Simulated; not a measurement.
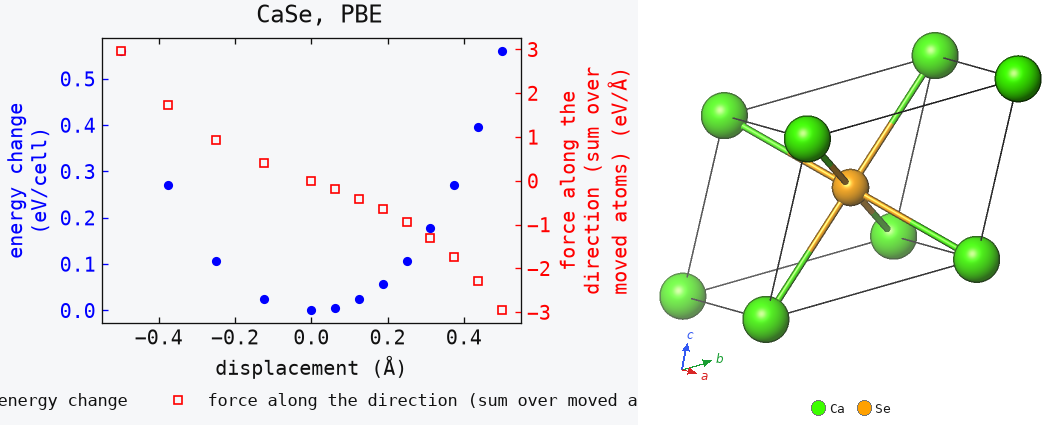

Method: all atoms of one element of a crystal moved along a line, all else fixed, by plane-wave density functional theory with PAW datasets, free energies less that of the undisturbed cell; scalar-relativistic. Level: PBE, no spin polarisation.

wave cutoff 420 eV; k mesh 8×8×8; occupations Gaussian; smearing width 0.05 eV; k shift (0, 0, 0) (mesh steps); start as given; moved element Ca; direction (0, 0, −1) (Cartesian unit vector).

Structure:
```xyz
2
Lattice="0.0000 2.9560 2.9560 2.9560 0.0000 2.9560 2.9560 2.9560 0.0000" Properties=species:S:1:pos:R:3 pbc="T T T"
Ca    0.0000    0.0000    0.0000
Se    2.9560    2.9560    2.9560
```

Caption: Energy change and force along the direction (sum over moved atoms) against displacement for CaSe, space group Fm-3m (No. 225). The cell is drawn beside the plot.

The points at displacement −0.375, −0.125, 0.25 and 0.5 follow from computed ones by symmetry.

The energy rises on both sides of the starting structure, which is therefore the lowest of these points. The energy change is 0.5596 eV/cell at displacement −0.5000 Å and 0.5596 eV/cell at 0.5000 Å; the lowest computed point is at displacement 0.0000 Å (0.0000 eV/cell), and no other minimum shows. The force along the direction (sum over moved atoms) falls from 2.96 eV/Å at displacement −0.5000 Å to −2.96 eV/Å at 0.5000 Å, and changes sign near 0.00 Å. The harmonic force constant k (E = k x²/2 near the start) is 3.11 eV/Å².

Caveats: reference crystal is not relaxed.

Timing: 9 of the runs behind this (PBE single point; inputs of 2 atoms) took 2.6 to 7.6 s of wall time each (median 7.5 s), on one thread (processor not recorded). The program was a development build.
